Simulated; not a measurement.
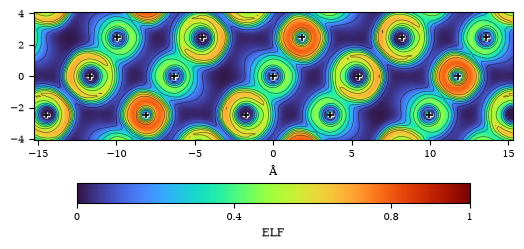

The electron localisation function on a plane through atoms (crosses mark nuclei in the plane).

The calculation used DFT PBEsol, scalar-relativistic, plane waves, PAW.

Candidates:
A. Si (slab), a = 3.84 Å, b = 3.84 Å, c = 18.92 Å, α = 90.00°, β = 90.00°, γ = 120.00°. 
B. I, a = 3.61 Å, b = 3.61 Å, c = 8.51 Å, α = 90.00°, β = 90.00°, γ = 72.15°. Space group I4/mmm; computed pressure about 15 GPa in this cell.
C. Bi$_{2}$Te$_{2}$Se, a = 4.29 Å, b = 4.29 Å, c = 29.85 Å, α = 90.00°, β = 90.00°, γ = 120.00°. Space group R-3m; a structure from a database of computed crystals, not necessarily the ambient phase.

### Which candidate gave the map?

Candidate C: Bi$_{2}$Te$_{2}$Se on the (110) plane of the conventional cell, which holds Bi, Te and Se. Bi–Te (3.04 Å): the ELF peaks at about 0.65 in the valence shell of Te, 1.3 Å from its nucleus, and drops to about 0.35 between the two atoms. Bi–Se (3.07 Å): the ELF is about 0.30 at the midpoint.

Cost: 3 timed runs behind this (inputs of 4 to 5 atoms) needed 17 s to 13 min of wall time each, on 1 to 2 threads of Intel Xeon at 2.5 GHz (Skylake/Cascade Lake) or Intel Xeon at 2.7 GHz. The hosts were shared, and the program was a development build.
